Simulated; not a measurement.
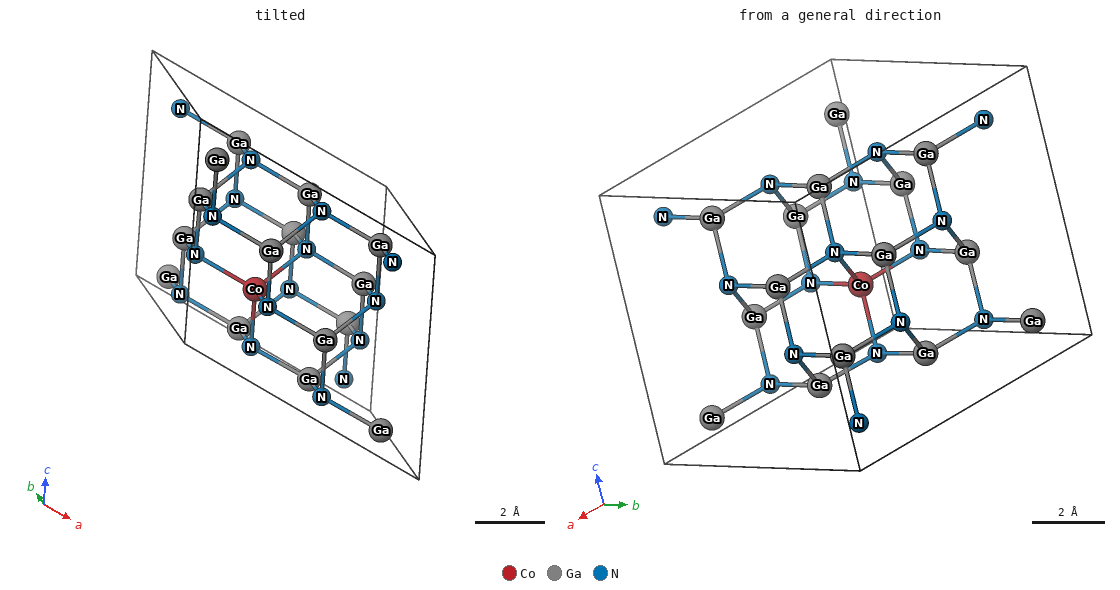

An orthographic ball-and-stick view of the structure, slightly off an axis and from a general direction. Lines trace the edges of the supercell. The host is GaN, in a cell of 32 sites, and the cell carries a charge of -1.

### Spot the defect.

Cobalt on a gallium site (a substitutional impurity). It is bonded to four N in a tetrahedral arrangement at about 2.0 Å.

Level of theory and settings: DFT PBE, scalar-relativistic, plane waves, PAW, a 420 eV plane-wave basis, k-grid 2×2×2, Gaussian smearing of 0.01 eV, collinear spins.

### Does the cell have a net magnetic moment?

Yes, a net moment of 3.0 μB per cell in this solution.

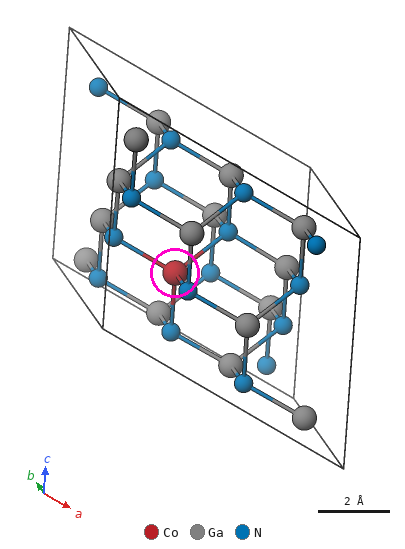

The same cell with a ring at the defect's site.

The atoms were relaxed in the host's cell with DFT PBE, scalar-relativistic, plane waves, PAW.

Timing: the PBE relaxation behind this (32 atoms in its input) needed 2.7 min of wall time on 4 threads of Arm Neoverse V1, with a peak memory of 1.7 GiB. The machine was shared with other jobs. The program was a development build.
